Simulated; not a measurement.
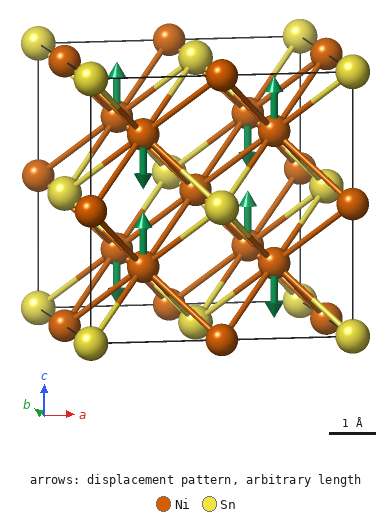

Normal modes of a crystal of Ni3Sn relaxed at 5 GPa, space group Fm-3m (No. 225), at the zone centre. The optical levels lie at 167 (×3), 177 (×3), 236 (×3) cm⁻¹. One mode is drawn. The green arrows are the displacements of the atoms (eigenvector over the root of the mass), of arbitrary overall length and sign. A ball-and-stick model of the conventional cell (4 times the calculation's cell), seen slightly off an axis. Lengths and directions refer to the drawn axes.

Method: DFT PBE, scalar-relativistic, plane waves, PAW. Set-up: plane-wave cutoff 420 eV; k-point mesh 12 × 12 × 12; occupations fermi dirac; smearing width 0.15 eV; target pressure 5 GPa; no spin polarisation.

The frequencies depend somewhat on the k-mesh and the smearing.

Question: Which of these frequencies is the drawn mode's?

Answer: The level at 167 cm⁻¹. This is the T₂g mode (triply degenerate; one member of the set is drawn), the lowest optical level, Raman-active by symmetry. The Ni (4b) and Sn atoms stay at rest; atoms of one kind move against one another, with no net shift of their sublattice.

Cost: the PBE phonon run behind this needed 94 s of wall time on 2 threads of Intel Xeon at 2.7 GHz, with a peak memory of 1.4 GiB. The command was `dft run input.yaml --threads 2 --pin off --max-ram 7168MiB --backend cpu --events-out ev --progress --plain --runs-dir out`. The host was shared, so the time is rough. The program was a development build.
